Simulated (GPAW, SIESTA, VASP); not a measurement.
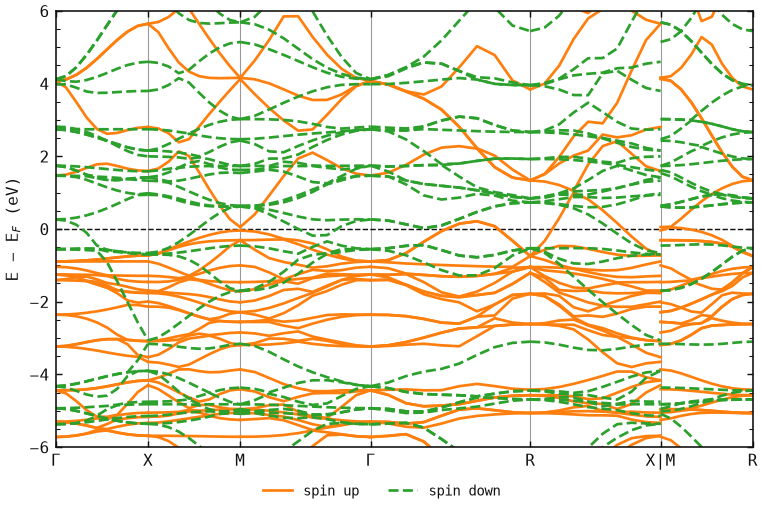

Band structure. Energies are counted from the Fermi level.

**Which system does the plot belong to?**
A. TiH₂, space group I4/mmm (No. 139), 3 atoms in the primitive cell, volume scaled by a factor 1.08 (a = 3.276 Å, c = 4.378 Å (tetragonal axes)); BP86
B. cubic antiperovskite-type Mn₃AgN, space group Pm-3m (No. 221), 5 atoms in the cell (cubic a = 4.020 Å); RPBE
C. cubic perovskite-type CsPbCl₃, space group Pm-3m, 5 atoms in the cell (cubic a = 5.605 Å); vdW-DF-cx

B. A metal: bands cross the Fermi level along this path. At Γ the nearest levels lie 0.56 eV below and 0.26 eV above the Fermi level. A simple cubic lattice: the path Γ–X–M–Γ–R–X|M–R runs through the special points of its Brillouin zone.

Level of theory: RPBE, VASP PAW PBE potentials, release 64 (Ag, Mn_pv, N), collinear spin, ferromagnetic start, no spin-orbit coupling, 5×5×5 k mesh, 520 eV cutoff, Fermi-Dirac smearing of 0.05 eV; code VASP 6.6.1.

The run ends ferromagnetic, with 10.06 μB a cell. The PAW data sets were made with another functional. The magnetic state is the one that this start led to; another may lie lower. The k mesh is thin for a metal, so its Fermi level is uncertain. Bands are joined in order of energy, so crossings between the computed points show as kinks or gaps.

Time and hardware: vdW-DF-cx band structure in SIESTA, 2.8 min on one thread. The hosts were shared, so the times are rough.
